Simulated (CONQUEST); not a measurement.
**Cu: geometry relaxation (part 2 of 2)**

The same run, continued: Cu (P-1, 2 atoms in the cell); Kohn-Sham DFT of a periodic cell, BLYP, PseudoDojo NC PBE, no spin polarisation (CONQUEST 1.3); 7×7×5 k-mesh, fermi-dirac of 0.05 eV. The structure derives from an entry of the Crystallography Open Database. It belongs to a series of runs on one base structure; here: atoms of the box moved at random by about 0.05 A.

Geometry of the input (Å; fractional positions):
```
2.5562  0.0000  0.0000
0.0000  2.5562  0.0000
0.0000  0.0000  3.6150
Cu 0.0045  -0.0041  -0.0080
Cu 0.4958  0.4800  0.4982
```

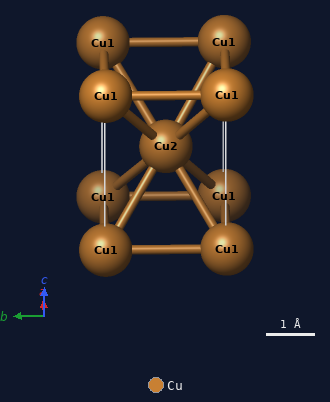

*The geometry at step 1 of the log (ball-and-stick view of the cell of the calculation, seen at an oblique angle; atoms are numbered from 1 in the order of the input).*

The program's output, continued
```
      PulayMixSC: Starting Pulay mixing, A_up =  0.500 A_dn =  0.500
      PulayMixSC: Spin non-polarised calculation.
          Harris-Foulkes Energy            :      -378.956546185568811 Ha
          Free Energy (E-TS)               :      -378.956795410798122 Ha
      PulayMixSC: Pulay iteration     1 residual:              0.16023E-04
          Harris-Foulkes Energy            :      -378.956544483707660 Ha
          Free Energy (E-TS)               :      -378.956793704855102 Ha
      PulayMixSC: Pulay iteration     2 residual:              0.48173E-05
          Harris-Foulkes Energy            :      -378.956544413270535 Ha
          Free Energy (E-TS)               :      -378.956793635585996 Ha
      PulayMixSC: Pulay iteration     3 residual:              0.28091E-05
          Harris-Foulkes Energy            :      -378.956544411237417 Ha
          Free Energy (E-TS)               :      -378.956793633934979 Ha
      PulayMixSC: Pulay iteration     4 residual:              0.19019E-05
          Harris-Foulkes Energy            :      -378.956544426448659 Ha
          Free Energy (E-TS)               :      -378.956793649642464 Ha
      PulayMixSC: Pulay iteration     5 residual:              0.13967E-06
      PulayMixSC: Reached SCF tolerance of  0.13967E-06 after      5 iterations
      | Number of electrons      =        38.000018
      | GS Energy as E-(1/2)TS   =      -378.956669038045561 Ha
      | Free Energy as E-TS      =      -378.956793649642464 Ha
      |* Harris-Foulkes energy   =      -378.956544426448659 Ha
      |* DFT total energy        =      -378.956544426406424 Ha

      force: Forces on atoms (Ha/A )
      force:  Atom   X              Y              Z
      force:     1  -0.0011267177  -0.0018318612  -0.0022840682
      force:     2   0.0009271826   0.0022755051   0.0017575765

      force: Maximum force :        0.00228407(Ha/A ) on atom         1 in z direction
      force: Force Residual:        0.00307968 Ha/A
      force: Total stress:        -10.18595362     0.03668219    -0.01222103 GPa
                             0.03668219   -10.19649022    -0.02168866
                            -0.01222103    -0.02168866    -9.13148646
      force: Average pressure:      9.83797677 GPa

      get_E_and_F: Change in energy during last step of electronic optimisation: -0.15211E-07
      safemin: exit after    6 iterations with energy     -378.9565444264 Ha

      Simulation cell dimensions:     2.5562 A  x     2.5562 A  x     3.6150 A

      Atomic coordinates (A )
         Atom         X         Y         Z  Species
            1    0.0077    4.7900    6.8042        1
            2    2.4075    2.3396    3.3751        1

    GeomOpt - Iter:    1 MaxF:   0.00228407 Ha/A  E:    -378.95654443 Ha dE:    -0.00016353 Ha

    Force Residual:              0.00307968 Ha/A
    Maximum force:               0.00228407 Ha/A
    Force tolerance:             0.00188973 Ha/A
    Energy change:              -0.00016353 Ha
    cg_run: gamma =   0.13485313

      safemin: seeking bracketing triplet of points

      PulayMixSC: Starting Pulay mixing, A_up =  0.500 A_dn =  0.500
      PulayMixSC: Spin non-polarised calculation.
          Harris-Foulkes Energy            :      -378.956569597117323 Ha
          Free Energy (E-TS)               :      -378.956818882571042 Ha
      PulayMixSC: Pulay iteration     1 residual:              0.11036E-04
          Harris-Foulkes Energy            :      -378.956569134163487 Ha
          Free Energy (E-TS)               :      -378.956818405390038 Ha
      PulayMixSC: Pulay iteration     2 residual:              0.40857E-05
          Harris-Foulkes Energy            :      -378.956569033878679 Ha
          Free Energy (E-TS)               :      -378.956818306137450 Ha
      PulayMixSC: Pulay iteration     3 residual:              0.11060E-05
          Harris-Foulkes Energy            :      -378.956568938076714 Ha
          Free Energy (E-TS)               :      -378.956818208599486 Ha
      PulayMixSC: Pulay iteration     4 residual:              0.28132E-06
      PulayMixSC: Reached SCF tolerance of  0.28132E-06 after      4 iterations
      | Number of electrons      =        38.000019
      | GS Energy as E-(1/2)TS   =      -378.956693573338100 Ha
      | Free Energy as E-TS      =      -378.956818208599486 Ha
      |* Harris-Foulkes energy   =      -378.956568938076714 Ha
      |* DFT total energy        =      -378.956568937814154 Ha
      get_E_and_F: Change in energy during last step of electronic optimisation:  0.95802E-07
      PulayMixSC: Starting Pulay mixing, A_up =  0.500 A_dn =  0.500
      PulayMixSC: Spin non-polarised calculation.
          Harris-Foulkes Energy            :      -378.956576202806787 Ha
          Free Energy (E-TS)               :      -378.956825487813489 Ha
      PulayMixSC: Pulay iteration     1 residual:              0.11067E-04
          Harris-Foulkes Energy            :      -378.956575664372053 Ha
          Free Energy (E-TS)               :      -378.956824941784760 Ha
      PulayMixSC: Pulay iteration     2 residual:              0.41389E-05
          Harris-Foulkes Energy            :      -378.956575449523484 Ha
          Free Energy (E-TS)               :      -378.956824726509751 Ha
      PulayMixSC: Pulay iteration     3 residual:              0.16953E-05
          Harris-Foulkes Energy            :      -378.956575443215002 Ha
          Free Energy (E-TS)               :      -378.956824719755843 Ha
      PulayMixSC: Pulay iteration     4 residual:              0.12190E-05
          Harris-Foulkes Energy            :      -378.956575688153464 Ha
          Free Energy (E-TS)               :      -378.956824965795875 Ha
      PulayMixSC: Pulay iteration     5 residual:              0.15733E-06
      PulayMixSC: Reached SCF tolerance of  0.15733E-06 after      5 iterations
      | Number of electrons      =        38.000017
      | GS Energy as E-(1/2)TS   =      -378.956700326974669 Ha
      | Free Energy as E-TS      =      -378.956824965795875 Ha
      |* Harris-Foulkes energy   =      -378.956575688153464 Ha
      |* DFT total energy        =      -378.956575688115834 Ha
      get_E_and_F: Change in energy during last step of electronic optimisation: -0.24494E-06
      PulayMixSC: Starting Pulay mixing, A_up =  0.500 A_dn =  0.500
      PulayMixSC: Spin non-polarised calculation.
          Harris-Foulkes Energy            :      -378.956536844517302 Ha
          Free Energy (E-TS)               :      -378.956786034547747 Ha
      PulayMixSC: Pulay iteration     1 residual:              0.22103E-04
          Harris-Foulkes Energy            :      -378.956534854084339 Ha
          Free Energy (E-TS)               :      -378.956784032145208 Ha
      PulayMixSC: Pulay iteration     2 residual:              0.81799E-05
          Harris-Foulkes Energy            :      -378.956534960158137 Ha
          Free Energy (E-TS)               :      -378.956784139762590 Ha
      PulayMixSC: Pulay iteration     3 residual:              0.22108E-05
          Harris-Foulkes Energy            :      -378.956534997697077 Ha
          Free Energy (E-TS)               :      -378.956784176485655 Ha
      PulayMixSC: Pulay iteration     4 residual:              0.72777E-06
      PulayMixSC: Reached SCF tolerance of  0.72777E-06 after      4 iterations
      | Number of electrons      =        38.000017
      | GS Energy as E-(1/2)TS   =      -378.956659587091394 Ha
      | Free Energy as E-TS      =      -378.956784176485655 Ha
      |* Harris-Foulkes energy   =      -378.956534997697077 Ha
      |* DFT total energy        =      -378.956534994990932 Ha
      get_E_and_F: Change in energy during last step of electronic optimisation: -0.37539E-07

      safemin: Interpolating minimum

      PulayMixSC: Starting Pulay mixing, A_up =  0.500 A_dn =  0.500
      PulayMixSC: Spin non-polarised calculation.
          Harris-Foulkes Energy            :      -378.956577840529746 Ha
          Free Energy (E-TS)               :      -378.956827166078995 Ha
      PulayMixSC: Pulay iteration     1 residual:              0.23624E-04
          Harris-Foulkes Energy            :      -378.956575829223198 Ha
          Free Energy (E-TS)               :      -378.956825105593850 Ha
      PulayMixSC: Pulay iteration     2 residual:              0.89682E-05
          Harris-Foulkes Energy            :      -378.956575519719024 Ha
          Free Energy (E-TS)               :      -378.956824799687524 Ha
      PulayMixSC: Pulay iteration     3 residual:              0.49214E-05
          Harris-Foulkes Energy            :      -378.956575788300484 Ha
          Free Energy (E-TS)               :      -378.956825067957027 Ha
      PulayMixSC: Pulay iteration     4 residual:              0.24022E-05
          Harris-Foulkes Energy            :      -378.956575710706545 Ha
          Free Energy (E-TS)               :      -378.956824988252151 Ha
      PulayMixSC: Pulay iteration     5 residual:              0.34306E-06
      PulayMixSC: Reached SCF tolerance of  0.34306E-06 after      5 iterations
      | Number of electrons      =        38.000018
      | GS Energy as E-(1/2)TS   =      -378.956700349479377 Ha
      | Free Energy as E-TS      =      -378.956824988252151 Ha
      |* Harris-Foulkes energy   =      -378.956575710706545 Ha
      |* DFT total energy        =      -378.956575710546304 Ha

      force: Forces on atoms (Ha/A )
      force:  Atom   X              Y              Z
      force:     1   0.0001508738   0.0003693126  -0.0000689776
      force:     2  -0.0001502839   0.0005433872  -0.0004367611

      force: Maximum force :        0.00054339(Ha/A ) on atom         2 in y direction
      force: Force Residual:        0.00057988 Ha/A
      force: Total stress:        -10.26735617    -0.02054974    -0.00282739 GPa
                            -0.02054974   -10.32082067    -0.01435454
                            -0.00282739    -0.01435454    -9.11219231
      force: Average pressure:      9.90012305 GPa

      get_E_and_F: Change in energy during last step of electronic optimisation:  0.77594E-07
      safemin: exit after    4 iterations with energy     -378.9565757107 Ha

      Simulation cell dimensions:     2.5562 A  x     2.5562 A  x     3.6150 A

      Atomic coordinates (A )
         Atom         X         Y         Z  Species
            1    4.8286    4.7747    6.7951        1
            2    2.4156    2.3577    3.3807        1

    GeomOpt - Iter:    2 MaxF:   0.00054339 Ha/A  E:    -378.95657571 Ha dE:    -0.00003128 Ha

    Force Residual:              0.00057988 Ha/A
    Maximum force:               0.00054339 Ha/A
    Force tolerance:             0.00188973 Ha/A
    Energy change:              -0.00003128 Ha

    GeomOpt converged in    2 iterations
    cg_run: maximum force below threshold:      0.00054 Ha/A

    BIBLIOGRAPHY: Please consider citing the following references in the conquest.bib file

    CONQUEST:         Bowler2002pt, Miyazaki2004, Nakata2020
    Basis:            Bowler2019
    DM:               Bowler:2006xr
    Pseudopotentials: Hamann2013, Bowler2019
    XC references from LibXC:
      C. Lee, W. Yang, and R. G. Parr.,  Phys. Rev. B 37, 785 (1988)

    Warnings written to file Conquest_warnings; please check
```

File coords.dat
```
    2.5561910140     0.0000000000     0.0000000000
    0.0000000000     2.5561910140     0.0000000000
    0.0000000000     0.0000000000     3.6150000000
2
  0.0114210615  -0.0105263946  -0.0288802350 1 T T T
  1.2674566400   1.2269410124   1.8011231400 1 T T T
```

File coord_next.dat
```
      4.83050094081633663      0.00000000000000000      0.00000000000000000
      0.00000000000000000      4.83050094081633663      0.00000000000000000
      0.00000000000000000      0.00000000000000000      6.83135994353004872
       2
      4.82857916848056767      4.77465731507485724      6.79513966297693717     1  T  T  T
      2.41561912683234237      2.35772631082369077      3.38069525065046550     1  T  T  T
```

Trajectory as extended XYZ (Å, eV, eV/Å), 3 frames, from step=0 to step=2
```
2
Lattice="2.5562 0.0000 0.0000 0.0000 2.5562 0.0000 0.0000 0.0000 3.6150" Properties=species:S:1:pos:R:3:forces:R:3 step=0 energy=-10311.92845
Cu    0.0114   -0.0105   -0.0289   -0.0850  -0.1265   0.1681
Cu    1.2675    1.2269    1.8011    0.0757   0.1287  -0.1747
2
Lattice="2.5562 0.0000 0.0000 0.0000 2.5562 0.0000 0.0000 0.0000 3.6150" Properties=species:S:1:pos:R:3:forces:R:3 step=1 energy=-10311.93290
Cu    0.0041    2.5348    3.6006   -0.0307  -0.0498  -0.0622
Cu    1.2740    1.2380    1.7860    0.0252   0.0619   0.0478
2
Lattice="2.5562 0.0000 0.0000 0.0000 2.5562 0.0000 0.0000 0.0000 3.6150" Properties=species:S:1:pos:R:3:forces:R:3 step=2 energy=-10311.93375
Cu    2.5552    2.5266    3.5958    0.0041   0.0100  -0.0019
Cu    1.2783    1.2477    1.7890   -0.0041   0.0148  -0.0119
```

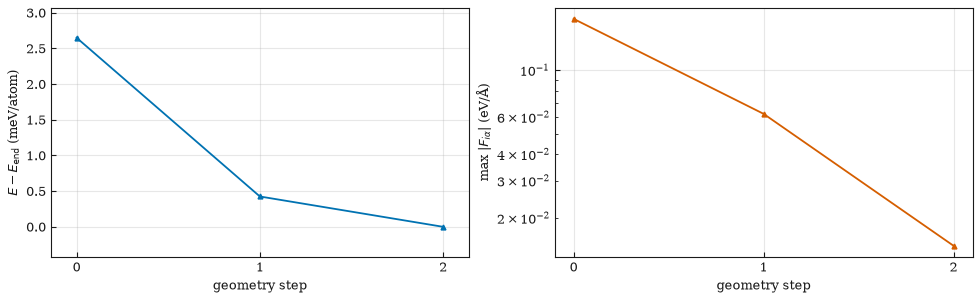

*Progress of the relaxation, step by step (steps are counted from 0).*

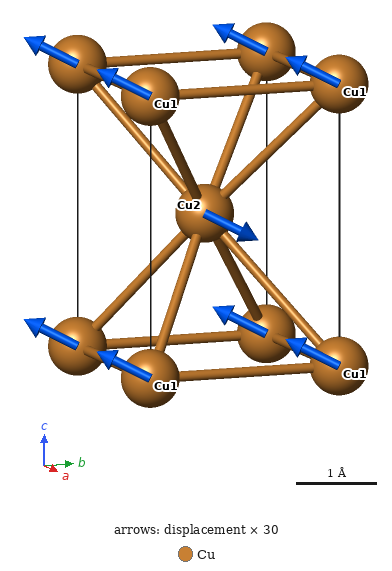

*The starting structure with the displacements as blue arrows, magnified 30 times (ball-and-stick view of the cell of the calculation, seen slightly off an axis).*

The largest moves, 0.025 Å, are those of Cu1 and Cu2. The cell doesn't change. Among the contacts that change: Cu1–Cu2 2.604 → 2.556 Å. The space group (tolerance 0.01 Å) goes from P-1 (No. 2) to Fm-3m (No. 225). After 2 geometry steps the energy has fallen by 2.7 meV per atom. Largest force component: 0.17 eV/Å at the start, 0.015 eV/Å at the end. (Atoms are counted from 1 in the order of the input.)
